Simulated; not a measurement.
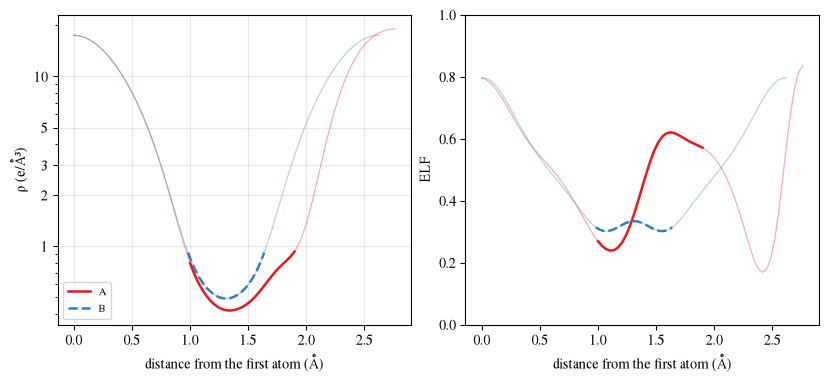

*HgI. Valence electron density and ELF along straight lines between neighbouring atoms. Thin, pale parts lie inside the atomic spheres.*

Space group I4/mmm.

The calculation used DFT, PBEsol, PAW with the program's default frozen-core files, scalar-relativistic; relaxation of atoms.

In a PAW calculation such maps are meaningful between the atoms, not at the nuclei.

**Which curve belongs to which contact (Hg–Hg and Hg–I)? The first atom named is at distance zero.**

Curve A: Hg–I (2.76 Å): ρ at the midpoint is about 0.42 e/Å³; the ELF is about 0.45 at the midpoint and 0.25 at its lowest between the atoms. Curve B: Hg–Hg (2.62 Å): the density is about 0.49 e/Å³ at the midpoint; the ELF is about 0.35 at the midpoint.

Cost: the PBEsol relaxation behind this (4 atoms in its input) took 17 s on one thread of Intel Xeon 6975P-C (Granite Rapids), with a peak memory of 0.53 GiB. The host was shared, so the time is rough. The program was a development build.
